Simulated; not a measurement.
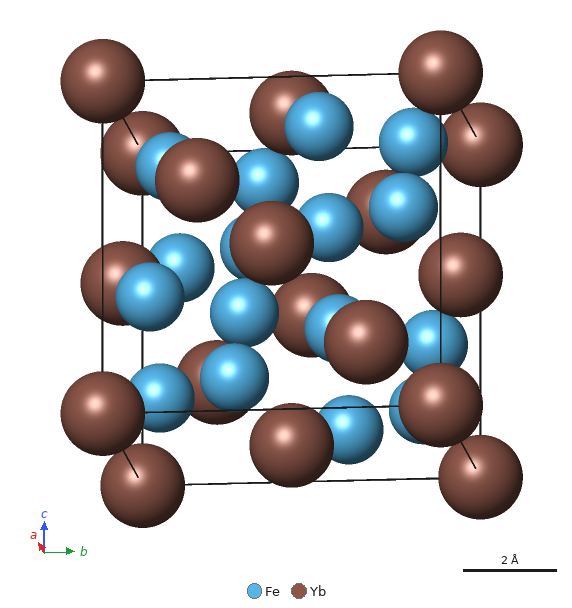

The figure gives a spheres-only picture of the atoms, viewed from a general direction. Atoms at the boundary of the conventional unit cell (the box) are drawn once for each face, edge or corner they touch. Cell: a = 7.325 Å, b = 7.325 Å, c = 7.325 Å, α = 90.00°, β = 90.00°, γ = 90.00°.

- The material is YbFe₂.
- Its lattice is face-centred cubic, its space group Fd-3m (No. 227).
- Type of structure: cubic Laves phase (C15, MgCu₂ type).
- There are 24 atoms in the cell: 8 Yb, 16 Fe.
- Every Fe atom has six Fe and six Yb (about 2.6 Å to Fe, 3.0 Å to Yb) as neighbours. The coordination shell of Yb holds twelve Fe and four Yb (about 3.0 Å to Fe, 3.2 Å to Yb).

Shown is a structure as deposited in the Crystallography Open Database, scaled to 103.6 % of the listed volume, as it stood before any relaxation. It was the input of a calculation with the program.

At this level of theory the cell isn't at rest (stretched, at -11 GPa), so its distances can differ from those at equilibrium, the more so the softer the solid.

Run time: the run behind this (6 atoms in its input) took 49 s of wall time on one thread (processor not recorded). The program was a development build.
